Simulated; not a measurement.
**Single-point calculation of TaAs2**

The run: single-point calculation of TaAs2 (C2/m, 6 atoms in the cell). Method and program: DFT PBEsol, scalar-relativistic, plane waves, PAW, no spin polarisation.

The structure derives from a Materials Project entry. It belongs to a series of runs on one base structure; here: functional: PBEsol. Figures and captions count atoms from 1; the log counts them from 0 in places.

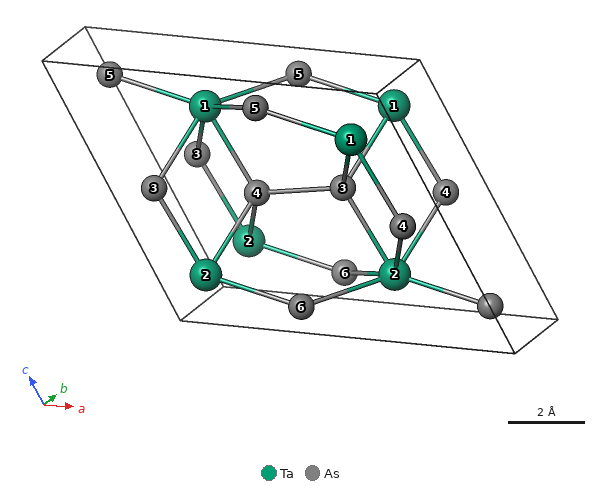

Fig. 1: The structure (ball-and-stick view of the cell 2 times as large as that of the calculation, set on its symmetry axes, seen at an oblique angle; atoms are numbered from 1 in the order of the input).

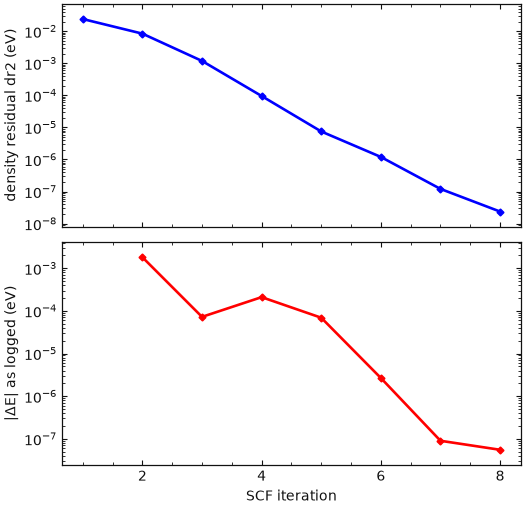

Fig. 2: Convergence of the self-consistent field: density residual dr2 and size of the energy change against the SCF iteration. The residual falls at every step.

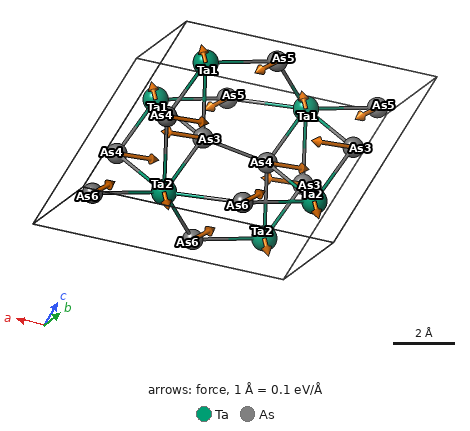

Fig. 3: Forces on the atoms as orange arrows (ball-and-stick view of the cell 2 times as large as that of the calculation, set on its symmetry axes, seen at an oblique angle; atoms are numbered from 1 in the order of the input). The largest act on As3, As4 (0.16 eV/Å); As5, As6 (0.11 eV/Å); Ta1, Ta2 (0.07 eV/Å). The geometry is not a stationary point of this energy.

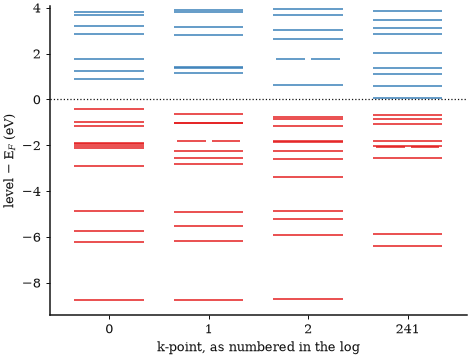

Fig. 4: Kohn–Sham levels near the Fermi level (dotted) at the few k-points that the log prints; levels within 0.02 eV of each other stand side by side. The system is metallic on the full mesh.

The input and output of the run follow.

## Input file
```yaml
crystal:
  lattice:
    - [4.683749572, -1.7099525662, 0.0]
    - [4.683749572, 1.7099525662, 0.0]
    - [-3.8745662758, 0.0, 6.7702717248]
  atoms:
    - { symbol: Ta, position: [0.84251006, 0.84251006, 0.80383671] }
    - { symbol: Ta, position: [0.15748994, 0.15748994, 0.19616329] }
    - { symbol: As, position: [0.13975319, 0.13975319, 0.52783753] }
    - { symbol: As, position: [0.86024681, 0.86024681, 0.47216247] }
    - { symbol: As, position: [0.5943456, 0.5943456, 0.89408287] }
    - { symbol: As, position: [0.4056544, 0.4056544, 0.10591713] }
basis:
  ecutwfc: 420
kpoints:
  mp_grid: { grid: [12, 12, 6] }
hamiltonian:
  xc: pbesol
scf:
  occupations: { method: gaussian, width: 0.1 }
output:
  forces: true
  stress: true
  eigenvalues: true
```

Command:
```bash
dft run input.yaml --threads 1 --pin off --max-ram 2560MiB --backend cpu --events-out ev --progress --plain --runs-dir out
```

## What the program printed
```
Engine: dft, x86_64-unknown-linux-gnu
Pseudopotentials: kind: paw
Pseudopotential: Ta, paw, valence charge 13, recommended cutoff 420 eV (normal), Ta.paw
Pseudopotential: As, paw, valence charge 15, recommended cutoff 420 eV (normal), As.paw
Functional definition: PBEsol
  exchange = pbesol_x
  correlation = pbesol_c
Crystal: 6 atoms, lattice volume = 108.446 Å³
Basis set: ecut = 420 eV, 2141 PW (Γ), exchange–correlation on 72×72×108 points (8 copies of the dense FFT grid, shifted against one another)
Bands: 52, of which v1, the nominal top of the filled ones, is band 43 counted from 1 (42 counted from 0)
Symmetry: 4 space group operations
Space group: C2/m (ITA 12), of the structure as read, at distance tolerance 4.8e-5 Å
k-points: 242 of 864
Non-local potential: Ta, projectors of the file, l = 0: 3, l = 1: 2, l = 2: 2, l = 3: 1
Non-local potential: As, projectors of the file, l = 0: 2, l = 1: 2, l = 2: 3, l = 3: 1
PAW form: soft (Blöchl's): semilocal exchange-correlation on the pseudo side does not see the compensation charge
PAW frozen core: Ta, regenerated for the run's functional, and the local potential with it (the file was generated under x = pbe(κ = 0.804, μ = 0.2195149727645171), c = pbe(β = 0.06672455060314922))
PAW frozen core: As, regenerated for the run's functional, and the local potential with it (the file was generated under x = pbe(κ = 0.804, μ = 0.2195149727645171), c = pbe(β = 0.06672455060314922))
PAW one-centre angular grid: Ta, 590 points (default); XC on 64 Gauss nodes
PAW one-centre angular grid: As, 590 points (default); XC on 64 Gauss nodes
Initial density: superposition of atomic densities (neutral atoms: chi_scale 0, normalization atom), corrected by the library's trained network
Initial wavefunctions: pseudopotential atomic-orbital guess
Functional: x = pbesol(κ = 0.804, μ = 0.12345679012345678), c = pbesol(β = 0.046)
SCF iter   1: F=—  HF=-38868.234998 eV  |F-HF|=—  |Δ(HF+E_count)|=         —  Δρ=4.71e-3  dr2=2.39e-2  ethr=1.77e-3  ⟨swp⟩=5.8  Hψ=45642  notcnv=0
preconditioner: auto → Kerker (q_TF=auto, 2.625 Å⁻¹)  [metal: Δε(μ)=0.019 eV  Ē_g=8.104 eV  σ=0.100 eV  W_gap=0.10  n_scr=30 (ndim 8)  ℏωp=19.5 eV  f_vac=0.000  D(μ)=0.54/eV (n_scr^D=2)]
SCF iter   2: F=—  HF=-38868.233193 eV  |F-HF|=—  |Δ(HF+E_count)|=   1.81e-3  Δρ=2.74e-3  dr2=8.37e-3  ethr=2.78e-5  ⟨swp⟩=1.0  Hψ=14520  notcnv=0
SCF iter   3: F=—  HF=-38868.233266 eV  |F-HF|=—  |Δ(HF+E_count)|=   7.24e-5  Δρ=6.42e-4  dr2=1.18e-3  ethr=9.73e-6  ⟨swp⟩=2.0  Hψ=14091  notcnv=0
SCF iter   4: F=—  HF=-38868.233056 eV  |F-HF|=—  |Δ(HF+E_count)|=   2.10e-4  Δρ=2.45e-4  dr2=9.52e-5  ethr=1.37e-6  ⟨swp⟩=2.0  Hψ=21800  notcnv=0
SCF iter   5: F=—  HF=-38868.233125 eV  |F-HF|=—  |Δ(HF+E_count)|=   6.91e-5  Δρ=5.25e-5  dr2=7.47e-6  ethr=1.11e-7  ⟨swp⟩=2.0  Hψ=21802  notcnv=0
SCF iter   6: F=—  HF=-38868.233122 eV  |F-HF|=—  |Δ(HF+E_count)|=   2.67e-6  Δρ=2.40e-5  dr2=1.20e-6  ethr=8.69e-9  ⟨swp⟩=2.0  Hψ=21805  notcnv=0
SCF iter   7: F=—  HF=-38868.233122 eV  |F-HF|=—  |Δ(HF+E_count)|=   9.01e-8  Δρ=8.08e-6  dr2=1.21e-7  ethr=1.39e-9  ⟨swp⟩=2.0  Hψ=19383  notcnv=0
SCF iter   8: F=-38868.233122 eV  HF=-38868.233122 eV  |F-HF|=5.05e-8  |Δ(HF+E_count)|=   5.54e-8  Δρ=3.92e-6  dr2=2.38e-8  ethr=1.16e-10  ⟨swp⟩=8.3  Hψ=52517  notcnv=0
SCF 1 converged in 8 iterations: F = -38868.233122 eV  dr2 = 2.38e-8
  greatest PAW one-centre occupation: 1.000 electrons in one spin orbital (limit 2), on the Ta atom at site 1 (counted from 0), in its partial waves of l = 0
SCF converged after 8 iterations
Free energy (F): -38868.233122 eV
Harris-Foulkes:  -38868.233122 eV  (|F-HF|=5.05e-8)
Internal energy: -38868.230382 eV  (E = F + TS)
E sigma→0 (E₀):  -38868.231752 eV
Entropy (-TS):   -0.002740 eV (-0.457 meV/atom)
Fermi energy:    14.868085 eV
--- Per-component energies (eV) ---
  E_band       = -983.821560
  E_kinetic    = 1149.203471
  E_local      = -7120.033025  (includes V_loc(G=0)·N_el)
  E_nonlocal   = -2637.167511
  E_hartree    = 3831.793908
  E_xc         = -751.775853
  E_vxc        = -728.834111  (∫ρ·V_xc dr)
  E_paw        = -23719.652086  (= ΣΔE_a)
  E_vpaw       = 689.418898  (= ΣTr[D̂ρ^β])
  E_aug_tail   = 0.000336  (compensation charges beyond the density's cutoff)
  E_ewald      = -9624.892630
  E_core_change = 4.293008  (= ΣΔE_core)
  E_smearing   = -0.002740  (= −TS)
  E_closure    = -0.000000  (closes the sum)
  Σ components = -38868.233122   (vs F -38868.233122, Δ=0.00e0)
--- Forces (eV/Å), atoms counted from 1 ---
  atom   1  Ta     0.01719523    -0.00000000     0.06310580
  atom   2  Ta    -0.01719523     0.00000000    -0.06310580
  atom   3  As     0.15973608    -0.00000000    -0.00930264
  atom   4  As    -0.15973608     0.00000000     0.00930264
  atom   5  As     0.08592883    -0.00000000    -0.06129926
  atom   6  As    -0.08592883     0.00000000     0.06129926
  max |Σ_I F_I| component: 1.39e-17 eV/Å
--- Stress (GPa, compression-positive) ---
       -2.405166      -0.000000       0.113686
       -0.000000      -4.018503       0.000000
        0.113686       0.000000      -3.030501
  P = ⅓ Tr σ = -3.1514 GPa (-31.514 kbar)
--- Band table (eV; the first three rows and the last of 242) ---
  k-point 0: bands = ["-53.1635", "-53.1502", "-20.8348", "-20.7727", "-20.7646", "-20.7615", "-20.7244", "-20.6945", "-20.6846", "-20.6816", "-20.6731", "-20.6550", "-20.5667", "-20.5454", "-20.5426", "-20.5401", "-20.5361", "-20.5212", "-20.5182", "-20.5158", "-20.5069", "-20.5014", "-19.7964", "-19.6901", "-19.6830", "-19.6264", "-19.6070", "-19.5083", "0.7191", "2.7292", "4.5349", "6.1191", "8.6342", "9.1503", "10.0070", "11.9756", "12.7343", "12.8364", "12.9236", "12.9782", "13.7279", "13.9059", "14.4656", "15.7789", "16.1022", "16.6397", "17.7342", "18.0927", "18.5739", "18.6994", "19.6702", "19.7255"]
  k-point 1: bands = ["-53.1635", "-53.1502", "-20.8348", "-20.7727", "-20.7646", "-20.7621", "-20.7244", "-20.6945", "-20.6846", "-20.6818", "-20.6732", "-20.6548", "-20.5664", "-20.5455", "-20.5425", "-20.5401", "-20.5362", "-20.5214", "-20.5180", "-20.5158", "-20.5069", "-20.5016", "-19.7910", "-19.6943", "-19.6800", "-19.6278", "-19.6057", "-19.5120", "0.8034", "2.5056", "4.6515", "6.1345", "8.6858", "9.3529", "9.9691", "12.0459", "12.3154", "12.6391", "13.0632", "13.0705", "13.8396", "13.8604", "14.2333", "16.0065", "16.2589", "16.2984", "17.6962", "18.0241", "18.6841", "18.7630", "19.6542", "19.7697"]
  k-point 2: bands = ["-53.1634", "-53.1503", "-20.8347", "-20.7727", "-20.7646", "-20.7632", "-20.7244", "-20.6945", "-20.6846", "-20.6821", "-20.6732", "-20.6545", "-20.5657", "-20.5456", "-20.5424", "-20.5400", "-20.5364", "-20.5219", "-20.5177", "-20.5158", "-20.5069", "-20.5018", "-19.7792", "-19.7010", "-19.6765", "-19.6301", "-19.6035", "-19.5195", "1.0399", "2.0465", "4.8222", "6.1586", "8.9349", "9.6649", "9.9826", "11.4752", "12.2886", "12.6002", "12.9986", "13.0445", "13.7013", "14.0093", "14.0881", "15.4838", "16.6443", "16.6544", "17.5225", "17.8787", "18.5360", "18.8076", "19.5610", "19.9559"]
  k-point 241: bands = ["-53.1634", "-53.1502", "-20.8431", "-20.8062", "-20.7425", "-20.7309", "-20.7206", "-20.7122", "-20.6879", "-20.6772", "-20.6645", "-20.6593", "-20.5522", "-20.5509", "-20.5479", "-20.5365", "-20.5334", "-20.5310", "-20.5219", "-20.5147", "-20.5061", "-20.4925", "-19.7925", "-19.7189", "-19.6680", "-19.6346", "-19.6090", "-19.5094", "2.3409", "2.4963", "3.7460", "3.9623", "8.4726", "8.9813", "12.3345", "12.7804", "12.7833", "12.8172", "13.0673", "13.7843", "14.0247", "14.1787", "14.9472", "15.4594", "15.9681", "16.2324", "16.8885", "17.7031", "17.9655", "18.3517", "18.7176", "19.2649"]
```

## Results in brief

| quantity | value |
| --- | --- |
| outcome | converged |
| space group (tolerance 0.01 Å) | C2/m (12) |
| electrons treated | 86 |
| free energy | −38868.2331 eV |
| Fermi energy | 14.868 eV |
| gap on the k-point mesh | none (metallic) |
| pressure | −3.15 GPa |
| largest force (length of the vector) | 0.160 eV/Å |
| hardware | 1 thread of Intel Xeon @ 2.50GHz (Skylake/Cascade Lake), 189 GiB of memory available, shared host |
| wall time | 2.4 min |
| peak memory | 1.1 GiB |

Spin–orbit coupling is left out, which matters for Ta.
